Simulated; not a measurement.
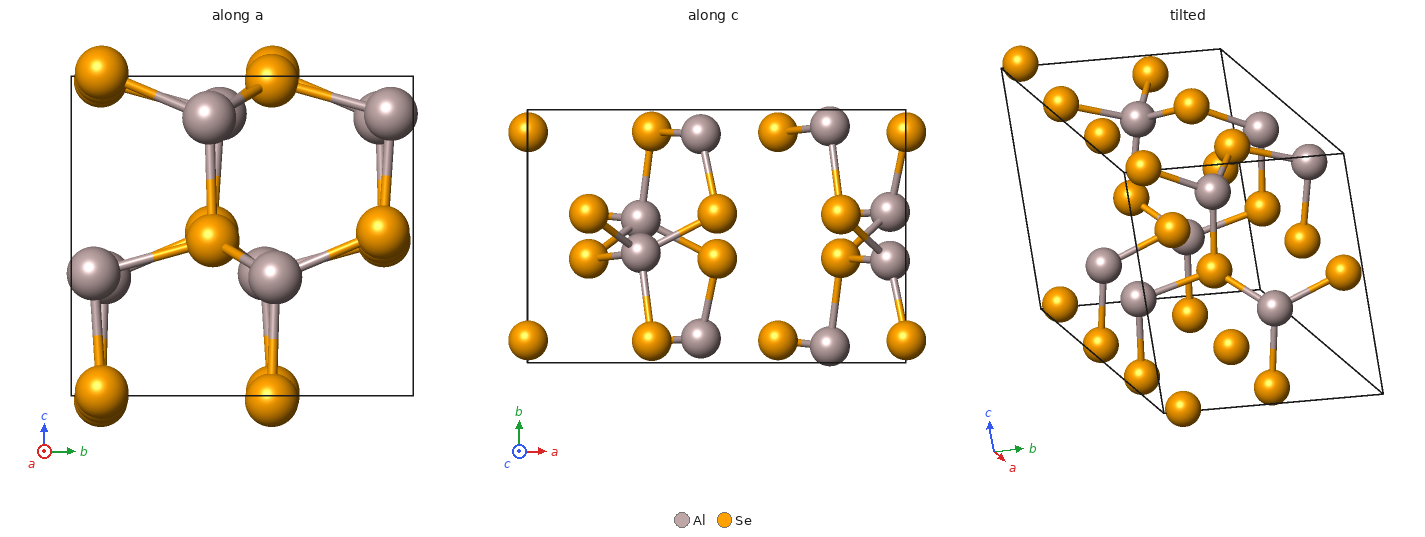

The image is a ball-and-stick drawing of a crystal, viewed along the a axis, along the c axis and slightly off an axis. The conventional unit cell is outlined; an atom on or near a face, edge or corner is repeated at each equivalent position.

Cell constants: a = 11.819 Å, b = 6.779 Å, c = 7.391 Å, α = 90.00°, β = 121.06°, γ = 90.00°.

Question: Determine the stoichiometry.

Answer: Al$_{2}$Se$_{3}$. The cell holds 8 Al, 12 Se, counting shared atoms by their share.

Question: What are the crystal system and the lattice centring?

Answer: Base-centred monoclinic.

Question: Space group?

Answer: Cc (No. 9), with Al on 4a, Al on 4a, Se on 4a, Se on 4a and Se on 4a.

Question: Describe the environment of the Al atoms.

Answer: Each Al has four Se in a distorted tetrahedral arrangement at about 2.3 to 2.5 Å.

Question: Is the bonded network molecular, chain-like, layered or three-dimensional?

Answer: The bonds build a three-dimensional framework.

Provenance: a structure listed in the Materials Project. Earlier steps of the study may have refined or changed the cell and positions. It was run through an electronic-structure code as a DFT input.

Time and hardware: the run behind this (10 atoms in its input) took 3.1 min of wall time on one NVIDIA H100 GPU, with 2 threads of AMD EPYC 7R13 (Zen 3). The host was shared with other jobs. The program was a development build.
